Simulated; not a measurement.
# AlCo: geometry relaxation (part 1 of 2)

AlCo (Pm-3m, 2 atoms in the cell), computed with DFT PBE, scalar-relativistic, plane waves, PAW, spin-polarised.

The structure derives from a Materials Project entry. Figures and captions count atoms from 1; the log counts them from 0 in places.

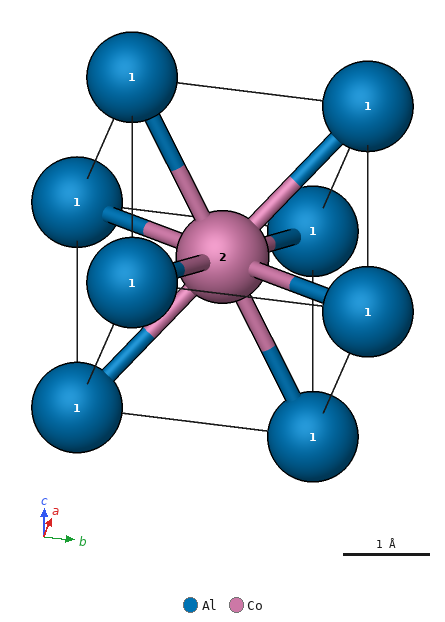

Figure 1. The input geometry (ball-and-stick view of the cell of the calculation, seen at an oblique angle; atoms are numbered from 1 in the order of the input). Near neighbours in the crystal (not all of them lie inside the picture): Al has 8 Co at 2.44 Å; Co has 8 Al at 2.44 Å.

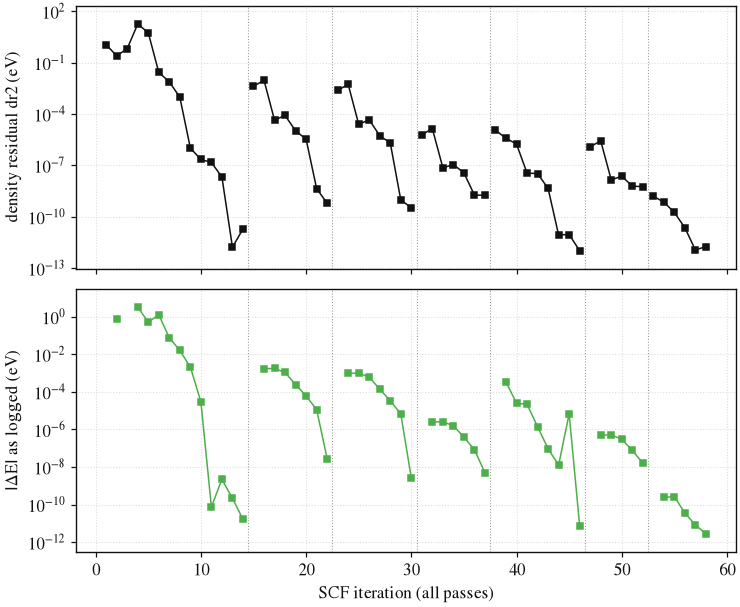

Figure 2. Convergence of the self-consistent field: density residual dr2 and size of the energy change against the SCF iteration. The dotted lines part the SCF passes of the relaxation: geometry steps, rejected trials and re-solves on a re-selected basis. The 7 passes take 6 to 14 iterations each, 58 in all.

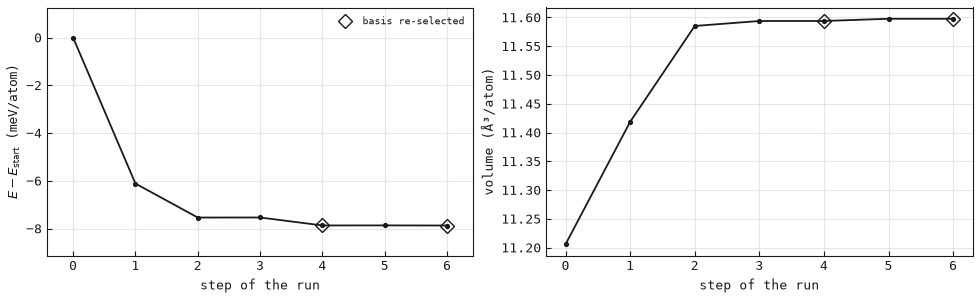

Figure 3. Progress of the relaxation, step by step (the first geometry is step 0 here and step 1 in the log).

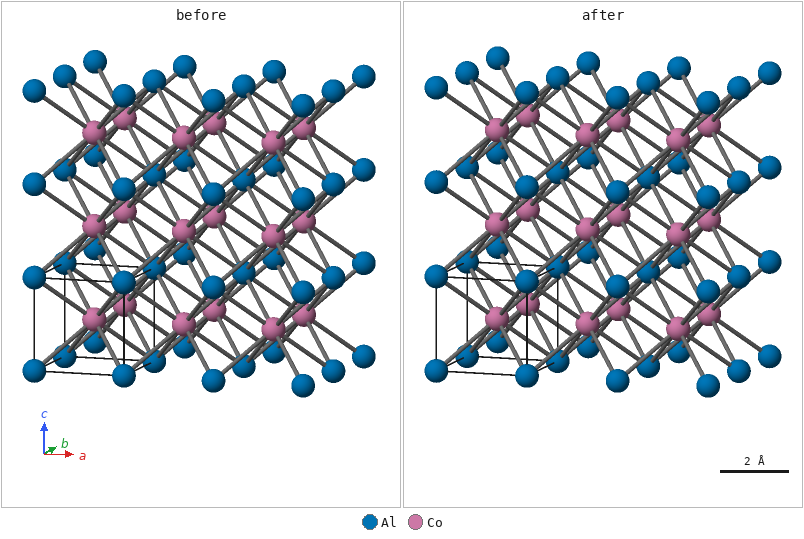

Figure 4. Before (left) and after (right) the relaxation, at one scale (ball-and-stick view of the cell of the calculation, repeated 3 × 2 × 3, seen slightly off an axis). The atoms keep their places relative to the cell (all moves are under 0.005 Å). Cell: a = b = c 2.819 → 2.852 Å (+1.2 %). Volume +3.5 %. Among the contacts that change: Al1–Co2 2.442 → 2.470 Å. The space group stays Pm-3m (No. 221). The energy falls by 7.9 meV per atom in 4 geometry steps. All forces vanish by symmetry, so only the cell relaxes. The pressure goes from 6.64 to 0.00 GPa. The energy change given includes the shifts at the re-selections in mid-walk, which come without any move. A last SCF at the same geometry on a re-selected plane-wave basis shifts the energy by next to nothing (0.0 meV per atom). (Atoms are counted from 1 in the order of the input.)

The input and output of the run follow.

The input
```yaml
crystal:
  lattice:
    - [2.81940321, 0.0, 0.0]
    - [0.0, 2.81940321, 0.0]
    - [0.0, 0.0, 2.81940321]
  atoms:
    - { symbol: Al, position: [0.0, 0.0, 0.0], spin: -0.01 }
    - { symbol: Co, position: [0.5, 0.5, 0.5], spin: 0.16 }
basis:
  ecutwfc: 420
kpoints:
  mp_grid: { grid: [14, 14, 14] }
hamiltonian:
  xc: pbe
scf:
  occupations: { method: gaussian, width: 0.1 }
output:
  forces: true
  stress: true
  eigenvalues: true
  populations: true
magnetization:
  spin_polarized: true
relax:
  adjacent_minimum: "off"
  f_tol: 0.005
  max_steps: 80
  cell: { stress_tol: 0.05 }
```

Command:
```bash
dft run input.yaml --threads 1 --pin off --max-ram 2560MiB --backend cpu --events-out ev --progress --plain --runs-dir out
```

Output
```
Engine: dft, aarch64-unknown-linux-gnu
Pseudopotentials: kind: paw
Pseudopotential: Al, paw, valence charge 3, recommended cutoff 420 eV (normal), Al.paw
Pseudopotential: Co, paw, valence charge 17, recommended cutoff 420 eV (normal), Co.paw
Functional definition: PBE
  parameter kappa = 0.804
  parameter beta = 0.06672455060314922
  exchange = pbe_x(kappa = kappa, mu = beta*pi^2/3)
  correlation = pbe_c(beta = beta)
Crystal: 2 atoms, lattice volume = 22.412 Å³
Basis set: ecut = 420 eV, 461 PW (Γ), exchange–correlation on 40×40×40 points (8 copies of the dense FFT grid, shifted against one another)
Bands: 15, of which v1, the nominal top of the filled ones, is band 10 counted from 1 (9 counted from 0)
Symmetry: 48 space group operations
Space group: Pm-3m (ITA 221), of the structure as read, at distance tolerance 2.8e-5 Å
Magnetic group: BNS 221.92 (UNI 1594), of the structure as read, at distance tolerance 2.8e-5 Å
k-points: 120 of 2744
Non-local potential: Al, projectors of the file, l = 0: 2, l = 1: 2, l = 2: 1
Non-local potential: Co, projectors of the file, l = 0: 3, l = 1: 2, l = 2: 3, l = 3: 1
PAW form: soft (Blöchl's): semilocal exchange-correlation on the pseudo side does not see the compensation charge
PAW one-centre angular grid: Al, 110 points (default); XC on 64 Gauss nodes
PAW one-centre angular grid: Co, 590 points (default); XC on 64 Gauss nodes
Initial density: superposition of atomic densities (chi_scale 0.1, normalization cell)
Starting moments: Σ|m| = 0.17 μB on 2 of 2 sites
Initial wavefunctions: pseudopotential atomic-orbital guess
Functional: x = pbe(κ = 0.804, μ = 0.2195149727645171), c = pbe(β = 0.06672455060314922)
SCF iter   1: F=—  HF=-5661.694939 eV  |F-HF|=—  |Δ(HF+E_count)|=         —  Δρ=5.45e-2 (↑5.45e-2 ↓4.72e-2)  dr2=1.12e0  dr2_m=6.96e-3  M=0.049 μB ∫|m|=0.122 μB  β_m=0.30  ethr=3.10e-3  ⟨swp⟩=4.1  Hψ=16172  notcnv=0
Mixer restart at iter 1: flushing history
preconditioner: auto → none  [metal: Δε(μ)=0.022 eV  Ē_g=9.400 eV  σ=0.100 eV  W_gap=0.12  n_scr=6 (ndim 8)  ℏωp=27.2 eV  f_vac=0.000  D(μ)=0.42/eV (n_scr^D=0)  sad-step TF]
SCF iter   2: F=—  HF=-5662.454216 eV  |F-HF|=—  |Δ(HF+E_count)|=   7.59e-1  Δρ=2.16e-2 (↑1.79e-2 ↓2.16e-2)  dr2=2.45e-1  dr2_m=2.15e-3  M=0.064 μB ∫|m|=0.125 μB  β_m=0.32  ethr=3.10e-3  ⟨swp⟩=2.9  Hψ=7654  notcnv=0  defer=144
SCF iter   3: F=—  HF=-5663.317072 eV  |F-HF|=—  |Δ(HF+E_count)|=         —  Δρ=4.61e-2 (↑4.61e-2 ↓2.59e-2)  dr2=6.62e-1  dr2_m=2.66e-2  M=0.006 μB ∫|m|=0.021 μB  β_m=1.00  ethr=1.22e-3  ⟨swp⟩=2.5  Hψ=5681  notcnv=0  defer=144
Mixer restart at iter 3: flushing history
SCF iter   4: F=—  HF=-5666.551113 eV  |F-HF|=—  |Δ(HF+E_count)|=    3.23e0  Δρ=1.76e-1 (↑1.76e-1 ↓1.76e-1)  dr2=1.78e1  dr2_m=5.47e-6  M=0.012 μB ∫|m|=0.017 μB  β_m=0.32  ethr=2.50e-4  ⟨swp⟩=3.2  Hψ=11081  notcnv=0  defer=129
SCF iter   5: F=—  HF=-5666.036259 eV  |F-HF|=—  |Δ(HF+E_count)|=   5.15e-1  Δρ=1.05e-1 (↑1.05e-1 ↓1.03e-1)  dr2=5.59e0  dr2_m=1.88e-4  M=0.004 μB ∫|m|=0.010 μB  β_m=0.26  ethr=2.50e-4  ⟨swp⟩=3.8  Hψ=12723  notcnv=0  defer=166
SCF iter   6: F=—  HF=-5664.762661 eV  |F-HF|=—  |Δ(HF+E_count)|=    1.27e0  Δρ=6.32e-3 (↑5.44e-3 ↓6.32e-3)  dr2=2.67e-2  dr2_m=1.24e-4  M=0.004 μB ∫|m|=0.010 μB  β_m=0.63  ethr=2.50e-4  ⟨swp⟩=3.3  Hψ=10378  notcnv=0  defer=146
SCF iter   7: F=—  HF=-5664.838926 eV  |F-HF|=—  |Δ(HF+E_count)|=   7.63e-2  Δρ=5.38e-3 (↑5.38e-3 ↓5.17e-3)  dr2=7.58e-3  dr2_m=3.84e-6  M=-0.000 μB ∫|m|=0.000 μB  β_m=0.49  ethr=1.33e-4  ⟨swp⟩=2.0  Hψ=8732  notcnv=0  defer=149
SCF iter   8: F=—  HF=-5664.822951 eV  |F-HF|=—  |Δ(HF+E_count)|=   1.60e-2  Δρ=1.81e-3 (↑1.51e-3 ↓1.81e-3)  dr2=9.48e-4  dr2_m=6.77e-6  M=0.001 μB ∫|m|=0.003 μB  β_m=0.75  ethr=3.79e-5  ⟨swp⟩=2.0  Hψ=6526  notcnv=0  defer=149
SCF iter   9: F=—  HF=-5664.825047 eV  |F-HF|=—  |Δ(HF+E_count)|=   2.10e-3  Δρ=1.27e-4 (↑1.27e-4 ↓7.09e-5)  dr2=1.03e-6  dr2_m=1.29e-6  M=0.000 μB ∫|m|=0.001 μB  β_m=0.87  ethr=4.74e-6  ⟨swp⟩=2.0  Hψ=6084  notcnv=0  defer=149
SCF iter  10: F=—  HF=-5664.825077 eV  |F-HF|=—  |Δ(HF+E_count)|=   2.96e-5  Δρ=6.21e-5 (↑2.15e-5 ↓6.21e-5)  dr2=2.21e-7  dr2_m=3.46e-7  M=0.000 μB ∫|m|=0.000 μB  β_m=0.94  ethr=5.16e-9  ⟨swp⟩=2.3  Hψ=5865  notcnv=0  defer=149
SCF iter  11: F=—  HF=-5664.825077 eV  |F-HF|=—  |Δ(HF+E_count)|=  7.46e-11  Δρ=2.67e-5 (↑2.67e-5 ↓8.74e-6)  dr2=1.49e-7  dr2_m=1.74e-8  M=0.000 μB ∫|m|=0.000 μB  β_m=0.97  ethr=1.10e-9  ⟨swp⟩=2.4  Hψ=5975  notcnv=0  defer=149
SCF iter  12: F=—  HF=-5664.825077 eV  |F-HF|=—  |Δ(HF+E_count)|=   2.20e-9  Δρ=7.97e-6 (↑7.97e-6 ↓4.06e-6)  dr2=2.09e-8  dr2_m=8.03e-10  M=0.000 μB ∫|m|=0.000 μB  β_m=0.98  ethr=7.47e-10  ⟨swp⟩=2.0  Hψ=4486  notcnv=0  defer=149
SCF iter  13: F=—  HF=-5664.825077 eV  |F-HF|=—  |Δ(HF+E_count)|=  2.12e-10  Δρ=2.55e-7 (↑2.55e-7 ↓2.33e-7)  dr2=1.68e-12  dr2_m=1.15e-11  M=0.000 μB ∫|m|=0.000 μB  β_m=0.91  ethr=1.04e-10  ⟨swp⟩=2.2  Hψ=4725  notcnv=0  defer=149
SCF iter  14: F=-5664.825077 eV  HF=-5664.825077 eV  |F-HF|=1.73e-11  |Δ(HF+E_count)|=  1.64e-11  Δρ=2.01e-7 (↑1.84e-7 ↓2.01e-7)  dr2=1.92e-11  dr2_m=1.96e-14  M=0.000 μB ∫|m|=0.000 μB  ethr=1.00e-12  ⟨swp⟩=3.8  Hψ=10847  notcnv=0
WARN: the starting moments were not kept: the SCF closed with an absolute magnetisation of 5.5e-8 μB, where they sum to 0.17 μB in size (2 sites). That is at most 0.1 of that sum. Measured as dr2_m measures the in/out step, that magnetisation stands 1.9e-15 eV from none, at or under the dr2_threshold of 1.0e-7 eV: it is no larger than a step whose dr2_m would equal this threshold. The system may hold no moment; this SCF shows only that its start led to no more than that. To try another start: raise the starting moments (crystal.atoms[].spin, magnetization.per_species, magnetization.initial_magnetization, or on a non-collinear deck that types none of these the spinor_matrix: blocks that start its atoms; where the total moment is fixed, keep their sum and leave initial_magnetization as it is; typed ones take the place of any that the run laid by itself, positive ones on a crystal's lanthanoids without a Hubbard term where scf.initial_density.shell_occupations: [] is typed) or, if the notice of its spin-set hold's release reads "site moments contracting" or "site moments show no strong build", lengthen the hold (scf.mixing.spin_hold: { on: { confirm: 4 } }). Each may lead to a state that holds a moment. A second SCF, from the converged charge density, with the starting moments and any scf.initial_density.shell_occupations laid on it anew, would have followed, and was not run: the deck does not ask for one (magnetization.retry_lost_moments is false, the default). To let it run, set magnetization.retry_lost_moments: true and run the deck again, where that key's refused combinations let it; where memory then withholds it, that run's warning says so.
SCF 1 converged in 14 iterations: F = -5664.825077 eV  dr2 = 1.92e-11
  greatest PAW one-centre occupation: 1.000 electrons in one spin orbital (limit 2), on the Co atom at site 1 (counted from 0), in its partial waves of l = 1
relax step   1: F+E_penalty+E_count = -5664.82507674 eV  Δ(F+E_penalty+E_count) = +0.000e0 eV  max|allowed force component| = 5.431e-28 eV/Å  Δτ_max = 0.0000 Å  P = +6.636 GPa  Ω = 22.412 Å³  (14 SCF iters, dr2 threshold 1.00e-7 eV, accepted)
Crystal: 2 atoms, lattice volume = 22.837 Å³
Initial density: handed on by an earlier stage of this run
Starting moments: Σ|m| = 0.17 μB on 2 of 2 sites; this step starts from the density that it was given
Initial wavefunctions: those handed on with the density
iter 1 solved again at ethr=2.01e-5 eV; its pass at ethr=3.10e-3 eV (dr2=4.01e-3 eV) is discarded
SCF iter   1: F=—  HF=-5664.835927 eV  |F-HF|=—  |Δ(HF+E_count)|=         —  Δρ=2.71e-3 (↑2.71e-3 ↓2.54e-3)  dr2=4.14e-3  dr2_m=4.15e-6  M=-0.000 μB ∫|m|=0.001 μB  β_m=0.65  ethr=2.01e-5  ⟨swp⟩=1.0  Hψ=21356  notcnv=0
preconditioner: auto → none  [metal: Δε(μ)=0.071 eV  Ē_g=9.598 eV  σ=0.100 eV  W_gap=0.35  n_scr=0 (ndim 8)  ℏωp=26.9 eV  f_vac=0.000  D(μ)=0.69/eV (n_scr^D=6)]
SCF iter   2: F=—  HF=-5664.837654 eV  |F-HF|=—  |Δ(HF+E_count)|=   1.73e-3  Δρ=4.32e-3 (↑4.24e-3 ↓4.32e-3)  dr2=9.32e-3  dr2_m=7.98e-7  M=-0.000 μB ∫|m|=0.000 μB  β_m=0.28  ethr=2.01e-5  ⟨swp⟩=2.0  Hψ=7186  notcnv=0  recentre
SCF iter   3: F=—  HF=-5664.835909 eV  |F-HF|=—  |Δ(HF+E_count)|=   1.75e-3  Δρ=3.82e-4 (↑3.82e-4 ↓3.70e-4)  dr2=4.38e-5  dr2_m=1.47e-6  M=-0.000 μB ∫|m|=0.000 μB  β_m=0.55  ethr=2.01e-5  ⟨swp⟩=2.9  Hψ=6793  notcnv=0
SCF iter   4: F=—  HF=-5664.836991 eV  |F-HF|=—  |Δ(HF+E_count)|=   1.08e-3  Δρ=3.79e-4 (↑3.36e-4 ↓3.79e-4)  dr2=8.24e-5  dr2_m=1.33e-7  M=-0.000 μB ∫|m|=0.000 μB  β_m=0.55  ethr=2.19e-7  ⟨swp⟩=2.1  Hψ=6128  notcnv=0
SCF iter   5: F=—  HF=-5664.837235 eV  |F-HF|=—  |Δ(HF+E_count)|=   2.44e-4  Δρ=1.28e-4 (↑1.10e-4 ↓1.28e-4)  dr2=1.04e-5  dr2_m=1.93e-8  M=-0.000 μB ∫|m|=0.000 μB  β_m=0.78  ethr=2.19e-7  ⟨swp⟩=2.0  Hψ=6016  notcnv=0
SCF iter   6: F=—  HF=-5664.837295 eV  |F-HF|=—  |Δ(HF+E_count)|=   6.02e-5  Δρ=7.32e-5 (↑6.65e-5 ↓7.32e-5)  dr2=3.41e-6  dr2_m=2.36e-9  M=-0.000 μB ∫|m|=0.000 μB  β_m=0.89  ethr=5.21e-8  ⟨swp⟩=2.8  Hψ=6146  notcnv=0
SCF iter   7: F=—  HF=-5664.837306 eV  |F-HF|=—  |Δ(HF+E_count)|=   1.14e-5  Δρ=2.48e-6 (↑2.18e-6 ↓2.48e-6)  dr2=4.43e-9  dr2_m=9.75e-12  M=-0.000 μB ∫|m|=0.000 μB  β_m=0.93  ethr=1.70e-8  ⟨swp⟩=2.0  Hψ=6073  notcnv=0  defer=2
SCF iter   8: F=-5664.837306 eV  HF=-5664.837306 eV  |F-HF|=4.61e-10  |Δ(HF+E_count)|=   2.79e-8  Δρ=9.83e-7 (↑9.83e-7 ↓9.08e-7)  dr2=6.17e-10  dr2_m=3.73e-13  M=-0.000 μB ∫|m|=0.000 μB  ethr=2.21e-11  ⟨swp⟩=2.2  Hψ=12044  notcnv=0
the starting moments were not kept: the SCF closed with an absolute magnetisation of 8.3e-7 μB, where they sum to 0.17 μB in size (2 sites). That is at most 0.1 of that sum. Measured as dr2_m measures the in/out step, that magnetisation stands 1.1e-12 eV from none, at or under the dr2_threshold of 2.0e-7 eV: it is no larger than a step whose dr2_m would equal this threshold.
SCF 2 converged in 8 iterations: F = -5664.837306 eV  dr2 = 6.17e-10
relax step   2: F+E_penalty+E_count = -5664.83730635 eV  Δ(F+E_penalty+E_count) = -1.223e-2 eV  max|allowed force component| = 1.340e-28 eV/Å  Δτ_max = 0.0000 Å  P = +2.859 GPa  Ω = 22.837 Å³  energy of the carried Pulay correction = -3.075e-4 eV  (8 SCF iters, dr2 threshold 2.00e-7 eV, accepted)
Crystal: 2 atoms, lattice volume = 23.170 Å³
iter 1 solved again at ethr=1.17e-5 eV; its pass at ethr=3.10e-3 eV (dr2=2.33e-3 eV) is discarded
SCF iter   1: F=—  HF=-5664.839404 eV  |F-HF|=—  |Δ(HF+E_count)|=         —  Δρ=2.05e-3 (↑2.05e-3 ↓1.92e-3)  dr2=2.39e-3  dr2_m=2.39e-6  M=-0.000 μB ∫|m|=0.000 μB  β_m=0.65  ethr=1.17e-5  ⟨swp⟩=1.0  Hψ=21440  notcnv=0
preconditioner: auto → none  [metal: Δε(μ)=0.071 eV  Ē_g=9.477 eV  σ=0.100 eV  W_gap=0.35  n_scr=0 (ndim 8)  ℏωp=26.7 eV  f_vac=0.000  D(μ)=0.71/eV (n_scr^D=6)]
SCF iter   2: F=—  HF=-5664.840361 eV  |F-HF|=—  |Δ(HF+E_count)|=   9.57e-4  Δρ=3.24e-3 (↑3.18e-3 ↓3.24e-3)  dr2=5.34e-3  dr2_m=4.62e-7  M=-0.000 μB ∫|m|=0.000 μB  β_m=0.28  ethr=1.17e-5  ⟨swp⟩=2.0  Hψ=7054  notcnv=0  recentre
SCF iter   3: F=—  HF=-5664.839368 eV  |F-HF|=—  |Δ(HF+E_count)|=   9.93e-4  Δρ=2.85e-4 (↑2.85e-4 ↓2.74e-4)  dr2=2.48e-5  dr2_m=8.49e-7  M=-0.000 μB ∫|m|=0.000 μB  β_m=0.55  ethr=1.17e-5  ⟨swp⟩=3.0  Hψ=6469  notcnv=0
SCF iter   4: F=—  HF=-5664.839975 eV  |F-HF|=—  |Δ(HF+E_count)|=   6.07e-4  Δρ=2.81e-4 (↑2.48e-4 ↓2.81e-4)  dr2=4.63e-5  dr2_m=7.83e-8  M=-0.000 μB ∫|m|=0.000 μB  β_m=0.55  ethr=1.24e-7  ⟨swp⟩=2.1  Hψ=5440  notcnv=0
SCF iter   5: F=—  HF=-5664.840114 eV  |F-HF|=—  |Δ(HF+E_count)|=   1.39e-4  Δρ=9.17e-5 (↑7.68e-5 ↓9.17e-5)  dr2=5.36e-6  dr2_m=1.28e-8  M=-0.000 μB ∫|m|=0.000 μB  β_m=0.78  ethr=1.24e-7  ⟨swp⟩=2.0  Hψ=6016  notcnv=0
SCF iter   6: F=—  HF=-5664.840147 eV  |F-HF|=—  |Δ(HF+E_count)|=   3.34e-5  Δρ=5.66e-5 (↑5.06e-5 ↓5.66e-5)  dr2=2.05e-6  dr2_m=1.94e-9  M=-0.000 μB ∫|m|=0.000 μB  β_m=0.89  ethr=2.68e-8  ⟨swp⟩=2.9  Hψ=6258  notcnv=0
SCF iter   7: F=—  HF=-5664.840154 eV  |F-HF|=—  |Δ(HF+E_count)|=   6.67e-6  Δρ=1.54e-6 (↑1.54e-6 ↓9.94e-7)  dr2=9.58e-10  dr2_m=2.07e-11  M=-0.000 μB ∫|m|=0.000 μB  β_m=0.91  ethr=1.03e-8  ⟨swp⟩=2.0  Hψ=6178  notcnv=0
SCF iter   8: F=-5664.840154 eV  HF=-5664.840154 eV  |F-HF|=3.27e-10  |Δ(HF+E_count)|=   2.56e-9  Δρ=7.78e-7 (↑5.76e-7 ↓7.78e-7)  dr2=3.38e-10  dr2_m=2.40e-12  M=-0.000 μB ∫|m|=0.000 μB  ethr=4.79e-12  ⟨swp⟩=1.3  Hψ=10362  notcnv=0
the starting moments were not kept: the SCF closed with an absolute magnetisation of 3.0e-6 μB, where they sum to 0.17 μB in size (2 sites). That is at most 0.1 of that sum. Measured as dr2_m measures the in/out step, that magnetisation stands 1.6e-11 eV from none, at or under the dr2_threshold of 2.0e-7 eV: it is no larger than a step whose dr2_m would equal this threshold.
SCF 3 converged in 8 iterations: F = -5664.840154 eV  dr2 = 3.38e-10
relax step   3: F+E_penalty+E_count = -5664.84015374 eV  Δ(F+E_penalty+E_count) = -2.847e-3 eV  max|allowed force component| = 4.207e-30 eV/Å  Δτ_max = 0.0000 Å  P = +0.139 GPa  Ω = 23.170 Å³  energy of the carried Pulay correction = -5.442e-4 eV  (8 SCF iters, dr2 threshold 2.00e-7 eV, accepted)
Crystal: 2 atoms, lattice volume = 23.188 Å³
iter 1 solved again at ethr=2.41e-8 eV; its pass at ethr=3.10e-3 eV (dr2=4.82e-6 eV) is discarded
```

Time and hardware: a run of the PBE cell relaxation behind this (2 atoms in its input) took 73 s of wall time on one thread of Arm Neoverse N1, with a peak memory of 0.41 GiB. The host was shared with other jobs. The program was a development build.
